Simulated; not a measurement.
Consider PtRh.

The calculation's input:

```
crystal:
  lattice:
    - [1.370260657, 0.7911203592, 4.4762400203]
    - [-1.370260657, 0.7911203592, 4.4762400203]
    - [0.0, -1.5822407183, 4.4762400203]
  atoms:
    - { symbol: Rh, position: [0.5, 0.5, 0.5] }
    - { symbol: Pt, position: [0.0, 0.0, 0.0] }
basis:
  ecutwfc: 420
kpoints:
  mp_grid: { grid: [24, 24, 24] }
hamiltonian:
  xc: pbe
scf:
  occupations: { method: gaussian, width: 0.15 }
output:
  forces: true
  stress: true
  eigenvalues: true
  write_density: true
  write_potential: true
  elf: true
  volumetric_format: npy
```

Command:

```sh
dft run input.yaml --threads 1 --pin off --max-ram 1228MiB --backend cpu --events-out ev --progress --plain --runs-dir out
```

Below, planes, directions and counts refer to the conventional cell (a = 2.74 Å, b = 2.74 Å, c = 13.43 Å, α = 90.00°, β = 90.00°, γ = 120.00°).

Space group R-3m; a structure from a database of computed crystals, not necessarily the ambient phase; computed pressure about 5 GPa in this cell; computed without spin polarisation.

These are results of an electronic-structure code, DFT PBE, scalar-relativistic, plane waves, PAW, not measurements.

> Predict the valence pseudo-density and electron localisation function between the atoms.

Rh–Rh (2.74 Å): the density is about 0.33 e/Å³ at the midpoint; the ELF is about 0.25 at the midpoint; no shared electron pair shows on this line.
Pt–Pt (2.74 Å): ρ at the midpoint is about 0.4 e/Å³; the ELF is about 0.30 at the midpoint: no shared electron pair shows on this line.

> Metal or insulator at this level of theory?

It has no gap at the Fermi level in this calculation.

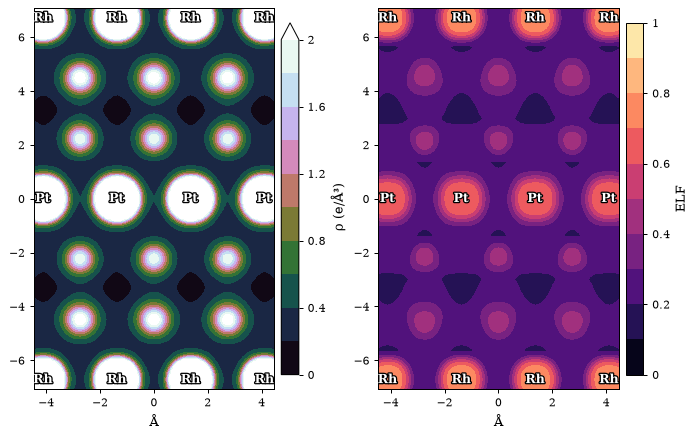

Computed valence pseudo-density and electron localisation function on the (100) plane of the conventional cell, in this order. Atoms just off the plane (Rh, 0.8 Å away and Pt, 0.8 Å away) can leave unmarked features too.

The PBE single point behind this (2 atoms in its input) took 25 s (wall time) on one thread (processor not recorded). The program was a development build.
